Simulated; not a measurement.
**Nudged elastic band, with input and output: B16N17 (part 3 of 3)**

B16N17 (defect cell, 33 atoms in the cell); DFT PBE+D3(BJ), scalar-relativistic, plane waves, PAW, spin-polarised; cutoff 420 eV, 2×2×2 k-mesh, Gaussian smearing of 0.02 eV, collinear spins. The structure derives from a Materials Project entry. It belongs to a series of runs on one base structure; here: climbing-image band for the jump of N by 0.66 A.

Output, continued:
```
--- Forces (eV/Å), atoms counted from 1 ---
  atom   1  B     -0.00470140    -0.00141443    -0.00062444
  atom   2  B      0.00039753    -0.00421082    -0.00154311
  atom   3  B     -0.00378395    -0.00123628    -0.00043919
  atom   4  B     -0.00402248     0.00206189     0.00051949
  atom   5  B     -0.00483208     0.00070433    -0.00041252
  atom   6  B     -0.00062406    -0.00010373     0.00007699
  atom   7  B      0.00568715    -0.00478585    -0.00069519
  atom   8  B      0.00256659     0.00244317     0.00068390
  atom   9  B     -0.00139433     0.00094993     0.00068108
  atom  10  B     -0.00217027     0.00737133     0.00041774
  atom  11  B      0.00169816     0.00076275     0.00033133
  atom  12  B      0.00594837    -0.00317015     0.00332793
  atom  13  B      0.01231879     0.00100940    -0.00177828
  atom  14  B     -0.00064387     0.00110505    -0.00032753
  atom  15  B     -0.00614599    -0.00004149     0.00017222
  atom  16  B     -0.00246232    -0.00066634     0.00019558
  atom  17  N     -0.00103781    -0.00310850    -0.00181707
  atom  18  N      0.00081957    -0.00856576     0.00053637
  atom  19  N     -0.00667170    -0.00060519    -0.00058446
  atom  20  N     -0.00822523     0.00635945     0.00113113
  atom  21  N     -0.01062823    -0.00125067    -0.00016250
  atom  22  N      0.00267157     0.00071405     0.00600946
  atom  23  N      0.00801268    -0.00148605     0.00020525
  atom  24  N      0.00222289     0.00107440    -0.00071627
  atom  25  N      0.00375847     0.00107853    -0.00098750
  atom  26  N     -0.00100404     0.00642137     0.00293323
  atom  27  N      0.00703961     0.00449499     0.00379519
  atom  28  N      0.00105729    -0.00177782     0.00086645
  atom  29  N      0.00619811    -0.00296047    -0.00029559
  atom  30  N     -0.00175564    -0.00064622     0.00017179
  atom  31  N     -0.00526192     0.00205230    -0.00028069
  atom  32  N      0.00257959    -0.00289131     0.00002278
  atom  33  N      0.00238742     0.00031175    -0.01139272
  max |Σ_I F_I| component: 2.09e-5 eV/Å
--- Band table (eV; the first three rows and the last of 8) ---
  k-point 0 ↑: bands = ["-14.7369", "-12.3516", "-11.5560", "-11.5103", "-11.3501", "-11.2708", "-11.2162", "-10.4330", "-9.7104", "-9.6125", "-9.6091", "-9.5429", "-9.5181", "-9.4513", "-9.3782", "-9.3546", "-6.6646", "-4.0434", "-3.8113", "-3.7269", "-2.7988", "-2.6563", "-2.5084", "-2.4886", "-2.4797", "-2.4351", "-1.0955", "-1.0349", "-0.8235", "-0.7869", "-0.7207", "-0.7021", "-0.4568", "-0.1964", "-0.1527", "-0.0395", "-0.0021", "0.0341", "0.0700", "0.4528", "0.4816", "0.8894", "0.9264", "1.0005", "1.2941", "1.5095", "1.9833", "2.0342", "2.0961", "2.1270", "2.1704", "2.1859", "2.2697", "2.3234", "2.9817", "3.2531", "3.4484", "3.7099", "3.7683", "3.9102", "3.9484", "4.0077", "4.1092", "4.2014", "4.3240", "5.0968", "5.4419", "9.7047", "10.0777", "10.3018", "10.4387", "10.7677", "10.7870", "10.8595", "11.0141", "11.5354", "12.4381", "12.6373", "12.7065", "13.1977", "13.5432", "13.6224", "13.7679", "14.1096", "14.5317", "14.6242", "14.7356", "14.8954", "15.0078", "15.5161", "15.5811", "15.6166", "15.8946", "16.3148", "16.5089", "16.6171", "16.6558", "16.7660", "17.0242", "17.1200"]
  k-point 1 ↑: bands = ["-14.7363", "-12.2618", "-11.9576", "-11.6958", "-11.2395", "-10.7361", "-10.6124", "-10.5302", "-10.3101", "-10.1315", "-9.9069", "-9.6201", "-9.4239", "-9.3917", "-9.0600", "-8.9898", "-6.6597", "-3.7858", "-3.3361", "-3.2467", "-3.2008", "-3.0994", "-3.0861", "-2.7155", "-2.4799", "-1.8263", "-1.5215", "-1.4492", "-1.3720", "-1.3497", "-1.3010", "-0.5556", "-0.0049", "0.0677", "0.2595", "0.3217", "0.4834", "0.6015", "0.7572", "0.8256", "0.8894", "0.9522", "1.0678", "1.1382", "1.2354", "1.3085", "1.3845", "1.5654", "1.6395", "1.9833", "2.1517", "2.2512", "2.4791", "2.6360", "2.9121", "3.0388", "3.0980", "3.2989", "3.3525", "3.4418", "3.6252", "4.3408", "4.4260", "4.5117", "4.7913", "5.0711", "5.3661", "9.7329", "9.9618", "10.1689", "10.4056", "10.5486", "10.7009", "11.1273", "11.6584", "11.9090", "12.0962", "12.4660", "12.5220", "12.8193", "13.6051", "13.8770", "14.0877", "14.2651", "14.6038", "14.7143", "15.1152", "15.2007", "15.5602", "15.7469", "16.1155", "16.1644", "16.2376", "16.2966", "16.3655", "16.5006", "16.5395", "16.8321", "16.8558", "17.0694"]
  k-point 2 ↑: bands = ["-14.7363", "-12.2818", "-11.9297", "-11.6438", "-11.3322", "-10.7115", "-10.6455", "-10.5067", "-10.3020", "-10.1542", "-9.7804", "-9.6386", "-9.4986", "-9.4191", "-9.0674", "-8.9558", "-6.6613", "-3.7215", "-3.4294", "-3.2682", "-3.2188", "-3.1333", "-3.0380", "-2.6450", "-2.5092", "-1.7148", "-1.5315", "-1.4407", "-1.3949", "-1.3680", "-1.3244", "-0.4092", "-0.1287", "0.0559", "0.1198", "0.3008", "0.3797", "0.5966", "0.8092", "0.8632", "0.9260", "0.9502", "0.9895", "1.0841", "1.1911", "1.3262", "1.3854", "1.5772", "1.8892", "2.0712", "2.2008", "2.3359", "2.5131", "2.6447", "2.8374", "3.0197", "3.1384", "3.2185", "3.3539", "3.4341", "3.5281", "4.2228", "4.3088", "4.5948", "4.8395", "5.0933", "5.4189", "9.8164", "9.9670", "10.0230", "10.3800", "10.5039", "10.8826", "11.2854", "11.5849", "11.7651", "12.0782", "12.4493", "12.5922", "12.8700", "13.4506", "13.8708", "13.9487", "14.2754", "14.8009", "14.8643", "15.0491", "15.1928", "15.4618", "15.6310", "16.0127", "16.1443", "16.2073", "16.3659", "16.4756", "16.4989", "16.6023", "16.7512", "16.8610", "17.0173"]
  k-point 3 ↓: bands = ["-14.4419", "-12.2478", "-11.9353", "-11.6326", "-11.2557", "-10.7078", "-10.6014", "-10.4976", "-10.2888", "-10.1367", "-9.7688", "-9.5839", "-9.4662", "-9.4057", "-9.0534", "-8.9385", "-6.1468", "-3.5371", "-3.3752", "-3.2478", "-3.1936", "-3.1382", "-3.0428", "-2.6741", "-2.4921", "-1.6186", "-1.5342", "-1.4082", "-1.3727", "-1.3404", "-1.3035", "-0.3721", "0.0067", "0.0797", "0.2062", "0.3051", "0.3789", "0.7016", "0.8206", "0.8869", "0.9421", "0.9625", "1.0033", "1.1464", "1.2563", "1.3528", "1.4082", "1.6368", "2.0230", "2.1175", "2.1921", "2.3587", "2.5332", "2.6492", "2.8299", "3.1380", "3.2369", "3.2552", "3.3865", "3.4831", "3.6771", "4.3287", "4.4890", "4.7371", "4.8922", "5.5047", "6.1586", "9.8185", "10.0290", "10.2038", "10.4151", "10.5053", "10.7750", "11.4637", "11.6969", "11.8686", "12.1061", "12.4145", "12.5990", "13.0227", "13.5050", "13.9181", "14.0481", "14.2615", "14.7944", "14.9565", "15.0958", "15.3053", "15.4220", "15.6657", "16.0434", "16.1805", "16.2289", "16.3944", "16.4569", "16.4809", "16.6300", "16.7746", "16.8836", "17.0013"]
this run last wrote the band of iteration 13 to [file]
--- NEB band (7 images, 13 band iterations, 567 SCF iterations, 37 more in tests of the images' electronic states and relaxations of end points) ---
  forward barrier  = 0.059756 eV
  backward barrier = 0.059756 eV
  lagrangian_above_aufbau_ev (what the smearing adds, to first order; not taken off the barriers): saddle image -0.000000 eV, end points -0.000000 and -0.000000 eV
  climbing image's point = of an order that was not read
  energies are F+E_penalty+E_count in eV, relative to image 0
  image     s (Å)  Δ vs image 0  max|band force component| (eV/Å)     M (μB)  M_abs (μB)
      0    0.0000      0.000000                                 —    +1.0000      1.0938
      1    0.2406      0.038852                          6.218e-3    +1.0000      1.1021
      2    0.4814      0.036004                          1.568e-2    +1.0000      1.1071
      3    0.7223      0.005523                          2.924e-2    +1.0000      1.1100
  *   4    0.9636      0.059756                          1.257e-2    +1.0000      1.1057
      5    1.1421      0.019689                          5.950e-3    +1.0000      1.0990
      6    1.3205      0.000000                                 —    +1.0000      1.0938
  climbing-image geometry (image 4):
  cell:  # Å, volume = 286.7426 Å³
    - [-5.0122276274, 2.8938109699, 3.2948837584]
    - [0.0, -5.7876219398, 3.2948837584]
    - [5.0122276274, 2.8938109699, 3.2948837584]
  atoms:
    - { symbol: B, position: [0.23778415537175823, 0.7377871487077905, 0.986750765078503] }
    - { symbol: B, position: [0.49060069995015165, 0.4909079739801855, 0.9904849613821105] }
    - { symbol: B, position: [0.7499181801798209, 0.2501062388053064, 1.0005563614497002] }
    - { symbol: B, position: [0.991228517713876, 0.7412867289633727, 0.24033529061599374] }
    - { symbol: B, position: [0.9982422412456282, 0.9980657217832765, 0.9981971607405169] }
    - { symbol: B, position: [0.23257715110837887, 0.4829886627046079, 0.23146299848924426] }
    - { symbol: B, position: [0.49231411379412604, 0.2441301598820685, 0.24196625766498112] }
    - { symbol: B, position: [0.7594483061994171, 0.7566072131251841, 0.5046508334739045] }
    - { symbol: B, position: [0.7542619839093763, 1.0041400256547979, 0.2523471549946922] }
    - { symbol: B, position: [0.992872995789106, 0.4932663788396132, 0.49294516655022397] }
    - { symbol: B, position: [0.24207889978730193, 0.24315788532433447, 0.4918978735858174] }
    - { symbol: B, position: [0.4852672060655151, 0.7337480846039925, 0.7323655220280885] }
    - { symbol: B, position: [0.5150239592563461, 1.0246572701099264, 0.5133276172891272] }
    - { symbol: B, position: [0.7523669371128657, 0.5022243392590628, 0.7547846187217929] }
    - { symbol: B, position: [1.0011211684911168, 0.25068859399554316, 0.7506147023752924] }
    - { symbol: B, position: [0.24946131942826455, 0.998858514570424, 0.7510011344531436] }
    - { symbol: N, position: [0.5895172177178536, 0.0911091237006556, 0.33800959393895286] }
    - { symbol: N, position: [0.8343953399046626, 0.834624033053821, 0.3325280305392378] }
    - { symbol: N, position: [0.06561926422256076, 0.5668926379692261, 0.3166226437834059] }
    - { symbol: N, position: [0.3373345434163687, 0.08841621584083881, 0.587205639699665] }
    - { symbol: N, position: [0.31509047379426147, 0.3144744635888399, 0.3151739535755467] }
    - { symbol: N, position: [0.6269527885419615, 0.8794093768091718, 0.6239751078038331] }
    - { symbol: N, position: [0.8374657098501799, 0.5866636611655717, 0.5873565214507054] }
    - { symbol: N, position: [0.08282573604918825, 0.08306864242866138, 0.8328381740688182] }
    - { symbol: N, position: [0.07691805027946264, 0.327180933336633, 0.5768446855255001] }
    - { symbol: N, position: [0.3234555320488797, 0.826348716361889, 0.8259482859940612] }
    - { symbol: N, position: [0.5833718460433244, 0.5798526976701971, 0.8345225579211334] }
    - { symbol: N, position: [0.8340639204355753, 0.08409947742948368, 0.0838630766258992] }
    - { symbol: N, position: [0.8352041751036637, 0.3343065657154366, 0.8350513013509392] }
    - { symbol: N, position: [0.07519362901527177, 0.8255293695639535, 0.0752071774739757] }
    - { symbol: N, position: [0.3123230991114221, 0.5626006481464292, 0.06168957611470388] }
    - { symbol: N, position: [0.5773223514236376, 0.3272223767708387, 0.0774619038505441] }
    - { symbol: N, position: [0.47226286850534205, 0.6977380090388662, 0.4976175696232785] }
```

The last band as extended XYZ (Å, eV, eV/Å):
```
33
Lattice="-5.0122 2.8938 3.2949 0.0000 -5.7876 3.2949 5.0122 2.8938 3.2949" Properties=species:S:1:pos:R:3:forces:R:3 image=0 energy=-9061.92098
B     3.7720   -0.7211    6.5145    0.0023   0.0007  -0.0012
B     2.5119    1.4458    6.4997    0.0000  -0.0015   0.0016
B     1.2570    3.6150    6.5881   -0.0017   0.0009   0.0011
B    -3.7585   -0.7239    6.5093   -0.0005   0.0006  -0.0003
B     0.0007    0.0012    9.8816    0.0005  -0.0008   0.0002
B     0.0077   -1.4513    3.1249   -0.0025  -0.0008  -0.0016
B    -1.2492    0.7191    3.2047   -0.0007  -0.0007   0.0012
B    -1.2675   -0.7151    6.4232   -0.0074   0.0035  -0.0053
B    -2.5149   -2.8863    6.6239   -0.0031  -0.0010   0.0003
B    -2.5054    1.4466    6.5093   -0.0012  -0.0008  -0.0004
B     1.2575    0.7111    3.2196    0.0007  -0.0014  -0.0018
B     1.3157   -0.7036    6.7404    0.0047   0.0028  -0.0008
B     0.0141   -2.9580    6.7404   -0.0010  -0.0042  -0.0007
B    -0.0110    1.4507    6.6240    0.0005   0.0034   0.0001
B    -1.2537    3.6161    6.5868    0.0015   0.0002   0.0001
B     2.5181   -2.9008    6.6486    0.0016   0.0002  -0.0008
N    -1.2507    2.1634    3.3423    0.0015  -0.0002   0.0011
N    -2.5327   -1.4561    6.6021    0.0028  -0.0046   0.0010
N     1.2591   -2.1738    3.0995   -0.0030   0.0025  -0.0013
N     1.2648    2.1538    3.3637   -0.0017   0.0016  -0.0004
N     0.0028    0.0082    3.0858    0.0012  -0.0031   0.0016
N     0.0358   -1.4676    6.8549    0.0012  -0.0006   0.0103
N    -1.2583    0.7510    6.6022    0.0048  -0.0001   0.0009
N     3.7613    2.1691    3.3001   -0.0008   0.0002   0.0007
N     2.5072    0.0009    3.2396   -0.0004  -0.0002   0.0001
N     2.5263   -1.4489    6.6586   -0.0019  -0.0001  -0.0004
N     1.2603    0.7249    6.6372    0.0001   0.0001   0.0011
N    -3.7596    2.1664    3.2947    0.0005   0.0000  -0.0003
N     0.0032    2.8962    6.5897   -0.0001   0.0003  -0.0006
N    -0.0003   -4.3421    3.2396    0.0001   0.0000  -0.0003
N    -1.2587   -2.1769    3.0861    0.0034   0.0014  -0.0002
N    -2.5031   -0.0017    3.2142    0.0003   0.0003  -0.0005
N    -0.3279   -1.2576    5.3686   -0.0017   0.0015  -0.0045
33
Lattice="-5.0122 2.8938 3.2949 0.0000 -5.7876 3.2949 5.0122 2.8938 3.2949" Properties=species:S:1:pos:R:3:forces:R:3 image=3 energy=-9061.91546
B     3.7529   -0.7290    6.4551    0.0036  -0.0072   0.0074
B     2.5035    1.4444    6.4993   -0.0048   0.0024   0.0091
B     1.2560    3.6199    6.6010    0.0025   0.0052   0.0053
B    -3.7553   -0.7295    6.4911    0.0121  -0.0093  -0.0155
B    -0.0008    0.0010    9.8645    0.0004  -0.0027  -0.0015
B    -0.0004   -1.4537    3.1312    0.0065  -0.0029   0.0023
B    -1.2544    0.7140    3.2316    0.0023   0.0029   0.0037
B    -1.2365   -0.7337    6.5316    0.0458  -0.0109  -0.1087
B    -2.5159   -2.8921    6.6081    0.0000   0.0102  -0.0180
B    -2.5019    1.4434    6.5269    0.0057  -0.0045  -0.0059
B     1.2543    0.7149    3.2270   -0.0034  -0.0046   0.0047
B     1.2304   -0.7303    6.4574   -0.0059  -0.0086   0.0554
B    -0.0007   -2.9502    6.7677    0.0030  -0.0005  -0.0023
B     0.0038    1.4570    6.6127   -0.0073  -0.0021  -0.0027
B    -1.2565    3.6203    6.6010    0.0025   0.0036  -0.0006
B     2.5141   -2.8884    6.5675    0.0022  -0.0020   0.0033
N    -1.2571    2.1613    3.3491    0.0102   0.0028  -0.0087
N    -2.5109   -1.4570    6.5418   -0.0020   0.0042  -0.0340
N     1.2580   -2.1747    3.1363   -0.0051   0.0037  -0.0069
N     1.2551    2.1637    3.3262    0.0000  -0.0033   0.0027
N     0.0002    0.0017    3.1368    0.0039  -0.0021   0.0086
N     0.0042   -1.4721    7.1060    0.0181  -0.0073   0.0598
N    -1.2524    0.7350    6.6093   -0.0100   0.0086  -0.0142
N     3.7585    2.1705    3.2927    0.0054  -0.0041   0.0047
N     2.5060   -0.0005    3.2421    0.0011   0.0014   0.0036
N     2.5099   -1.4569    6.4705    0.0031   0.0067   0.0123
N     1.2561    0.7401    6.5708   -0.0005  -0.0100   0.0117
N    -3.7605    2.1701    3.3094   -0.0008  -0.0061  -0.0002
N    -0.0002    2.8999    6.6142    0.0039   0.0008   0.0023
N    -0.0008   -4.3428    3.2118   -0.0008   0.0045   0.0000
N    -1.2560   -2.1738    3.1051    0.0016   0.0004   0.0144
N    -2.5057    0.0008    3.2386    0.0012  -0.0047  -0.0019
N     0.0031   -1.2183    5.5837   -0.0944   0.0357   0.0096
33
Lattice="-5.0122 2.8938 3.2949 0.0000 -5.7876 3.2949 5.0122 2.8938 3.2949" Properties=species:S:1:pos:R:3:forces:R:3 image=6 energy=-9061.92098
B     3.7585   -0.7239    6.5093    0.0005   0.0006  -0.0003
B     2.5054    1.4466    6.5093    0.0012  -0.0008  -0.0004
B     1.2537    3.6161    6.5868   -0.0015   0.0002   0.0001
B    -3.7720   -0.7211    6.5145   -0.0023   0.0007  -0.0012
B    -0.0007    0.0012    9.8816   -0.0005  -0.0008   0.0002
B    -0.0077   -1.4513    3.1249    0.0025  -0.0008  -0.0016
B    -1.2575    0.7111    3.2196   -0.0007  -0.0014  -0.0018
B    -1.3157   -0.7036    6.7404   -0.0047   0.0028  -0.0008
B    -2.5181   -2.9008    6.6486   -0.0016   0.0002  -0.0008
B    -2.5119    1.4458    6.4997    0.0000  -0.0015   0.0016
B     1.2492    0.7191    3.2047    0.0007  -0.0007   0.0012
B     1.2675   -0.7151    6.4232    0.0074   0.0035  -0.0053
B    -0.0141   -2.9580    6.7404    0.0010  -0.0042  -0.0007
B     0.0110    1.4507    6.6240   -0.0005   0.0034   0.0001
B    -1.2570    3.6150    6.5881    0.0017   0.0009   0.0011
B     2.5149   -2.8863    6.6239    0.0031  -0.0010   0.0003
N    -1.2648    2.1538    3.3637    0.0017   0.0016  -0.0004
N    -2.5263   -1.4489    6.6586    0.0019  -0.0001  -0.0004
N     1.2587   -2.1769    3.0861   -0.0034   0.0014  -0.0002
N     1.2507    2.1634    3.3423   -0.0015  -0.0002   0.0011
N    -0.0028    0.0082    3.0858   -0.0012  -0.0031   0.0016
N    -0.0358   -1.4676    6.8549   -0.0012  -0.0006   0.0103
N    -1.2603    0.7249    6.6372   -0.0001   0.0001   0.0011
N     3.7596    2.1664    3.2947   -0.0005   0.0000  -0.0003
N     2.5031   -0.0017    3.2142   -0.0003   0.0003  -0.0005
N     2.5327   -1.4561    6.6021   -0.0028  -0.0046   0.0010
N     1.2583    0.7510    6.6022   -0.0048  -0.0001   0.0009
N    -3.7613    2.1691    3.3001    0.0008   0.0002   0.0007
N    -0.0032    2.8962    6.5897    0.0001   0.0002  -0.0006
N     0.0003   -4.3421    3.2396   -0.0001   0.0000  -0.0003
N    -1.2591   -2.1738    3.0995    0.0030   0.0025  -0.0013
N    -2.5072    0.0009    3.2396    0.0004  -0.0002   0.0001
N     0.3279   -1.2576    5.3686    0.0017   0.0015  -0.0045
```

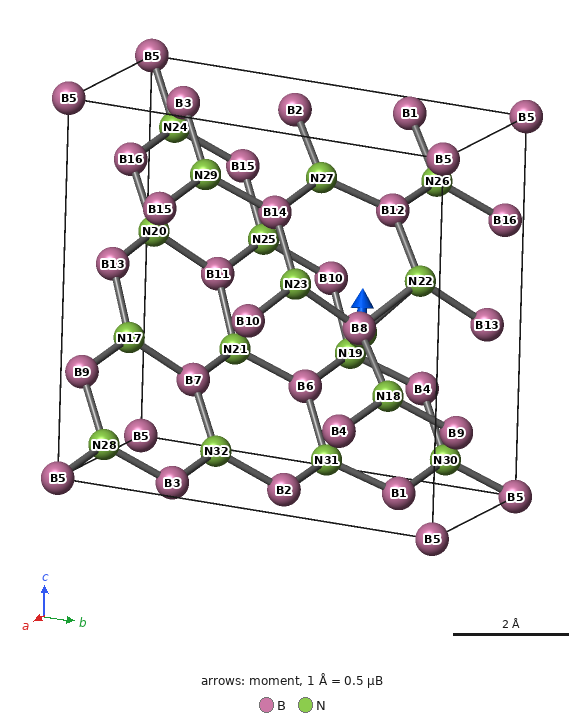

Magnetic moments of the sites as blue arrows (ball-and-stick view of the cell of the calculation, seen slightly off an axis; atoms are numbered from 1 in the order of the input); small moments hardly show. The run is collinear, so the axis drawn is arbitrary. Site moments: N33 (0.39 μB). They are counted near the atoms and needn't add up to the moment of the cell.

Key numbers:

```csv
quantity,value
outcome,converged
"highest image above the start",0.060 eV
"highest image above the end",0.060 eV
electrons treated,133
wall time,16 min (CPU time 43 min)
peak memory,2.2 GiB
```

Notes:

Whether the highest image is a saddle point, and of what order, was not checked.
